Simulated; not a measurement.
The cell of TlCl in space group Fm-3m. Source of the atomic positions: the geometry relaxed (final pressure about 5 GPa) with DFT PBEsol, scalar-relativistic, plane waves, PAW.

```xyz
8
Lattice="6.0284 0.0000 0.0000 0.0000 6.0284 0.0000 0.0000 0.0000 6.0284" Properties=species:S:1:pos:R:3 pbc="T T T"
Tl    0.0000    0.0000    0.0000
Cl    3.0142    0.0000    0.0000
Tl    0.0000    3.0142    3.0142
Cl    3.0142    3.0142    3.0142
Tl    3.0142    0.0000    3.0142
Cl    0.0000    0.0000    3.0142
Tl    3.0142    3.0142    0.0000
Cl    0.0000    3.0142    0.0000
```

Q: Take as void every point where the procrystal density (the sum of the densities of spherically averaged neutral Hartree-Fock atoms) is below 0.01 e/bohr³. From Rb on the atoms have core potentials, so only their outer electrons count. What do the voids look like?

A: The voids take about 29 % of the cell (64 Å³ of 219.1 Å³) and are bounded by about 160 Å² of surface per cell. Where they connect, they form a three-dimensional network.

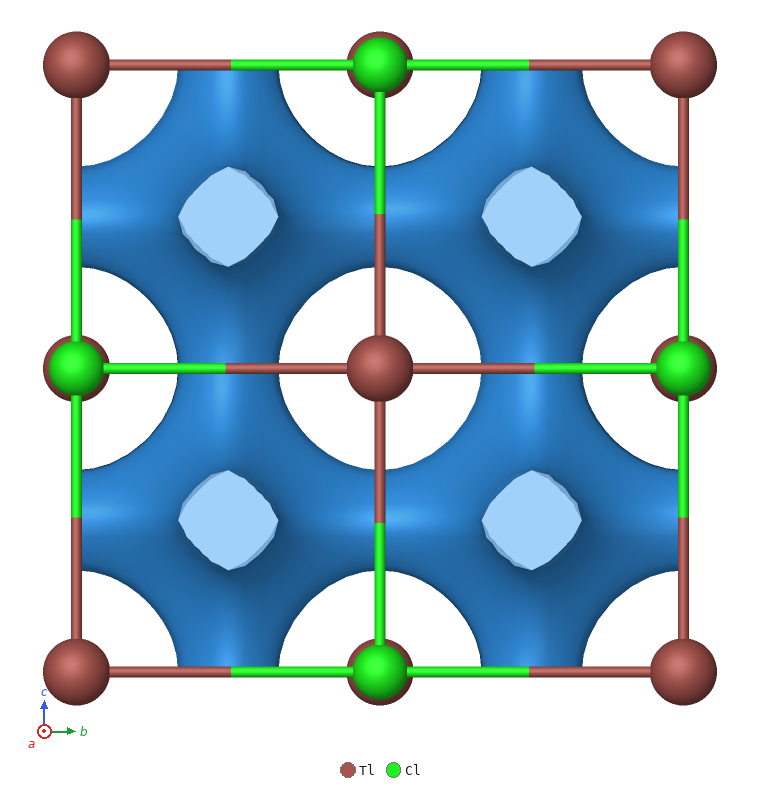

The voids drawn in 1×1×1 cells, view along the a axis. Pale faces close the region where the drawn box cuts it.

Time and hardware: the PBEsol cell relaxation behind this (2 atoms in its input) took 4.9 s on one thread (processor not recorded). The program was a development build.
